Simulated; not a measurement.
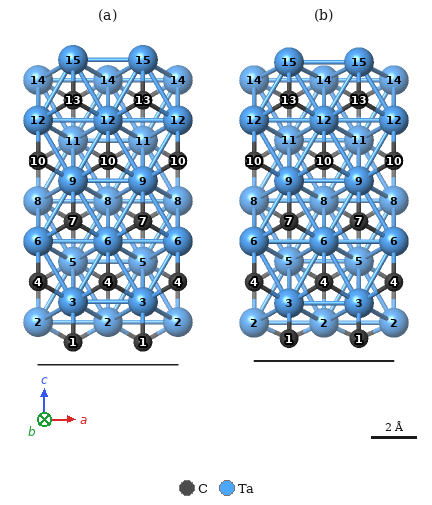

Left: a (1 0 0) slab of Ta2C as cut from the relaxed bulk. Right: the same structure after one change, at the same scale. Style: ball-and-stick. Shown: the 2 × 1 repeat of the cell, outlined in the plane, without the vacuum, along the b axis.

The calculation used DFT r2SCAN, scalar-relativistic, plane waves, PAW. Set-up: plane-wave cutoff 500 eV; occupations gaussian; smearing width 0.1 eV; no spin polarisation. The k-mesh is chosen for each cell (11×7×13, 11×7×1).

The atoms of the slab are relaxed at the bulk's in-plane cell.

Q: How do the computed properties respond?

A: The surface energy (mean of the two faces) falls from 4.47 to 4.14 J/m². The top spacing, between the Ta and Ta planes, goes from 0.90 to 0.80 Å (−11.2 %), the bottom one (C to Ta) from 0.90 to 0.70 Å (−21.7 %). The lattice vectors keep their values. The largest move relative to the structure's centre is that of C1, 0.18 Å at 20° to the normal (+c side). By element the largest moves are C 0.18 Å, Ta 0.11 Å. Some distances before and after: C–Ta 2.190 → 2.033 to 2.210 Å, Ta–Ta 3.083 → 2.983 to 3.119 Å, Ta–Ta 3.026 → 2.935 to 3.111 Å, Ta–Ta 3.110 → 3.019 to 3.156 Å.

Wall-clock times, where recorded: r2SCAN single point (2 runs, 3 to 15 atoms), 23 s to 2.3 min each; r2SCAN relaxation (15 atoms), 16 min. They ran on 2 threads of Intel Xeon Platinum 8259CL (Skylake/Cascade Lake). This isn't a like-for-like benchmark. The hosts were shared, and the program was a development build.
